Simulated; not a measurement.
**LaSi$_{4}$Ni$_{9}$: density, localisation and related maps**

Input

```
crystal:
  lattice:
    - [-3.8492146369, 3.8492146369, 5.6119729604]
    - [3.8492146369, -3.8492146369, 5.6119729604]
    - [3.8492146369, 3.8492146369, -5.6119729604]
  atoms:
    - { symbol: La, position: [0.25, 0.25, 0.0] }
    - { symbol: La, position: [0.75, 0.75, 0.0] }
    - { symbol: Si, position: [0.78861023, 0.28861023, 0.8418693789] }
    - { symbol: Si, position: [0.28861023, 0.4467408511, 0.5] }
    - { symbol: Si, position: [0.4467408511, 0.9467408511, 0.1581306211] }
    - { symbol: Si, position: [0.9467408511, 0.78861023, 0.5] }
    - { symbol: Si, position: [0.71138977, 0.5532591489, 0.5] }
    - { symbol: Si, position: [0.21138977, 0.71138977, 0.1581306211] }
    - { symbol: Si, position: [0.0532591489, 0.21138977, 0.5] }
    - { symbol: Si, position: [0.5532591489, 0.0532591489, 0.8418693789] }
    - { symbol: Ni, position: [0.5, 0.0, 0.5] }
    - { symbol: Ni, position: [0.0, 0.5, 0.5] }
    - { symbol: Ni, position: [0.3134068208, 0.8134068208, 0.7585544311] }
    - { symbol: Ni, position: [0.8134068208, 0.0548523897, 0.5] }
    - { symbol: Ni, position: [0.0548523897, 0.5548523897, 0.2414455689] }
    - { symbol: Ni, position: [0.5548523897, 0.3134068208, 0.5] }
    - { symbol: Ni, position: [0.1865931792, 0.9451476103, 0.5] }
    - { symbol: Ni, position: [0.6865931792, 0.1865931792, 0.2414455689] }
    - { symbol: Ni, position: [0.4451476103, 0.6865931792, 0.5] }
    - { symbol: Ni, position: [0.9451476103, 0.4451476103, 0.7585544311] }
    - { symbol: Ni, position: [0.2044159031, 0.0687783848, 0.2731942879] }
    - { symbol: Ni, position: [0.0687783848, 0.7955840969, 0.8643624817] }
    - { symbol: Ni, position: [0.7955840969, 0.9312216152, 0.7268057121] }
    - { symbol: Ni, position: [0.9312216152, 0.2044159031, 0.1356375183] }
    - { symbol: Ni, position: [0.2955840969, 0.5687783848, 0.8643624817] }
    - { symbol: Ni, position: [0.4312216152, 0.2955840969, 0.7268057121] }
    - { symbol: Ni, position: [0.7044159031, 0.4312216152, 0.1356375183] }
    - { symbol: Ni, position: [0.5687783848, 0.7044159031, 0.2731942879] }
basis:
  ecutwfc: 420
kpoints:
  mp_grid: { grid: [8, 8, 8] }
  band_path:
    path:
      - [[0.0, 0.0, 0.0], [0.0, 0.0, 0.5], [0.25, 0.25, 0.25], [0.0, 0.5, 0.0], [0.0, 0.0, 0.0], [0.5, 0.5, -0.5], [0.3676124, 0.6323876, -0.3676124]]
      - [[-0.3676124, 0.3676124, 0.3676124], [0.0, 0.0, 0.0]]
      - [[0.0, 0.0, 0.5], [-0.23522481, 0.23522481, 0.5]]
      - [[0.5, 0.5, -0.23522481], [0.5, 0.5, -0.5]]
    npoints: 10
hamiltonian:
  xc: lda
scf:
  occupations: { method: gaussian, width: 0.1 }
  n_extra_bands: 70
output:
  forces: true
  stress: true
  eigenvalues: true
  populations: true
  dos: { projected: true, de: 0.02, nscf_kmesh: { grid: [12, 12, 12] } }
  bader: false
  write_density: true
  write_potential: true
  elf: true
  volumetric_format: npy
```

Launched as:

```sh
dft run input.yaml --threads 8 --pin off --max-ram 22528MiB --backend cpu --events-out ev --progress --plain --runs-dir out
```

Below, planes, directions and counts refer to the conventional cell (a = 7.70 Å, b = 7.70 Å, c = 11.22 Å, α = 90.00°, β = 90.00°, γ = 90.00°).

Space group I4/mcm; computed without spin polarisation.

Theory: DFT LDA, scalar-relativistic, plane waves, PAW.

In a PAW calculation such maps are meaningful between the atoms, not at the nuclei.

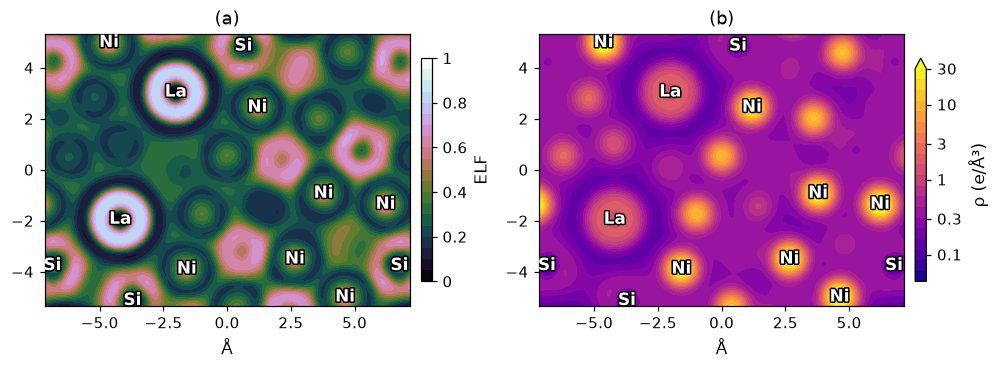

Figure 1. (a) electron localisation function; (b) valence pseudo-density on the (111) plane of the conventional cell.

**What do the fields say about this system?**

The plane passes through La, Si and Ni nuclei.
Atoms just off the plane (Si, 0.5 Å away and Ni, 0.4 Å away) can leave unmarked features too.
La–Si (3.22 Å): ρ at the midpoint is about 0.15 e/Å³; the ELF peaks at about 0.55 in the valence shell of Si, 0.9 Å from its nucleus, and drops to about 0.10 between the two atoms (no localised pair shows between them).
Si–Ni (2.46 Å): ρ is about 0.38 e/Å³ halfway; the ELF peaks at about 0.65 in the valence shell of Si, 0.9 Å from its nucleus, and is about 0.40 at the midpoint.
Ni–Ni (2.48 Å): ρ at the midpoint is about 0.35 e/Å³; the ELF is about 0.25 at the midpoint; no shared electron pair shows on this line.
Between the atoms the lowest density in this plane is 0.13 e/Å³.
The features right at La and Ni lie inside the PAW spheres, where the map follows smoothed inner orbitals and isn't to be read closely.

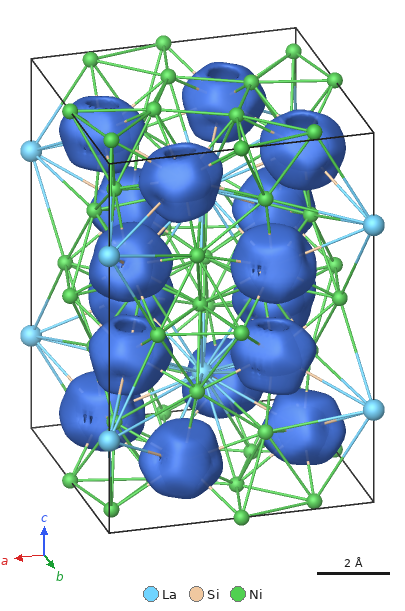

Figure 2. Isosurface of the electron localisation function at 0.55 (blue), seen at an oblique angle. Only the valence region is drawn (cores and ρ < 0.01 e/Å³ removed). Sticks mark near contacts.

**Identify the bonds, lone pairs and shells in this picture.**

The ELF exceeds this value in 16 regions wrapped around Si (the valence shell of each), counted in one cell of 56 atoms. Any copies at cell faces, edges or corners count once. Profiles from the grid: Si–Ni (2.27 Å): the ELF peaks at about 0.70 in the valence shell of Si, 0.9 Å from its nucleus, and is about 0.50 at the midpoint. Ni–Ni (2.34 Å): the ELF is about 0.25 at the midpoint: no localised pair shows between them.

**Metal or insulator at this level of theory?**

It has no gap at the Fermi level at this level of theory.

Cost: the LDA single point behind this (28 atoms in its input) took 3.8 min of wall time on 8 threads of Intel Xeon Platinum 8259CL (Skylake/Cascade Lake), with a peak memory of 9.5 GiB. The host was shared with other jobs. The program was a development build.
